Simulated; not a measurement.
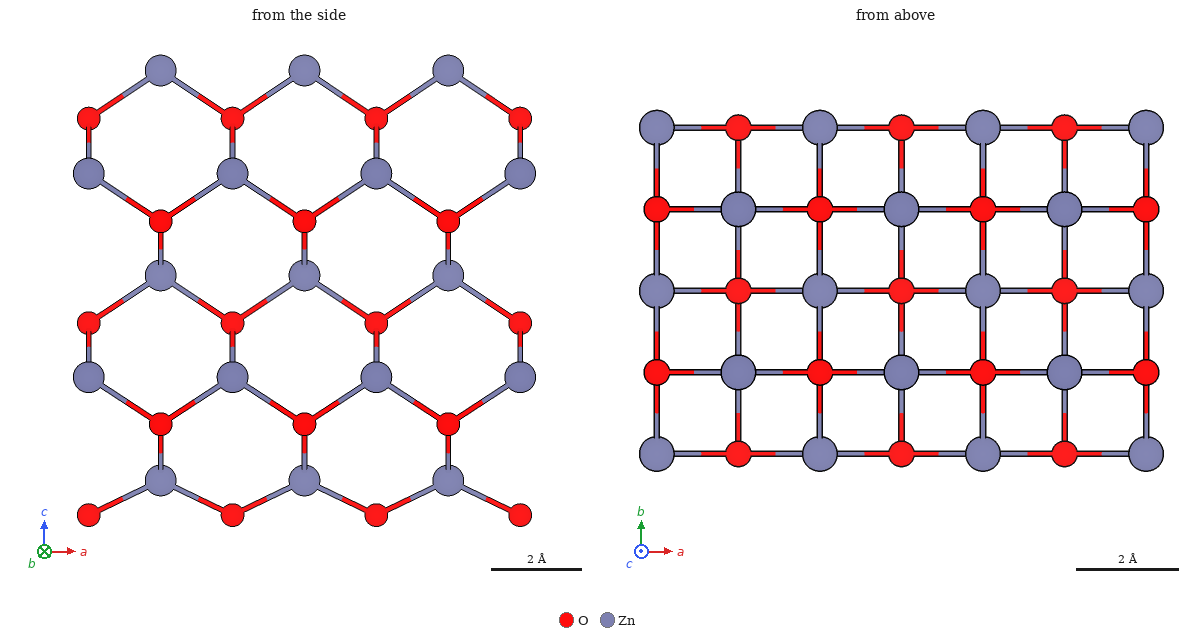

A ball-and-stick picture of a periodic slab, seen from the side and from above. The surface normal points up in side views; the vacuum is left out. 3×2 cells are drawn in the plane, with atoms at the edges repeated.

The cell holds 5 Zn, 5 O. The slab was cut from bulk ZnO (F-43m).

Give the termination of both faces.

Answer. The top face ends in Zn, the bottom face in O. The faces differ, so the slab can carry a dipole.

What is its extent along the surface normal?

Answer. About 10 Å from the lowest to the highest atom.

Write the layer sequence, upper face first.

Answer. Ten planes: Zn / O / Zn / O / Zn / O / Zn / O / Zn / O.

What facet is shown?

Answer. (1 0 0).

Theory: DFT PBEsol, scalar-relativistic, plane waves, PAW. Numerical settings: a basis cut at 420 eV, the zone sampled with 11×11×1 points, Gaussian smearing of 0.05 eV, no spin polarisation.

Give the work function of each face.

Answer. 4.42 eV at the top and 7.89 eV at the bottom.

The initial geometry was a structure as deposited in the Crystallography Open Database, from which, or from its relaxed cell, a slab was cut. The atoms were relaxed in a fixed cell with DFT PBEsol, scalar-relativistic, plane waves, PAW.

The PBEsol relaxation behind this (10 atoms in its input) took 7.2 min of wall time on one thread (processor not recorded). The program was a development build.
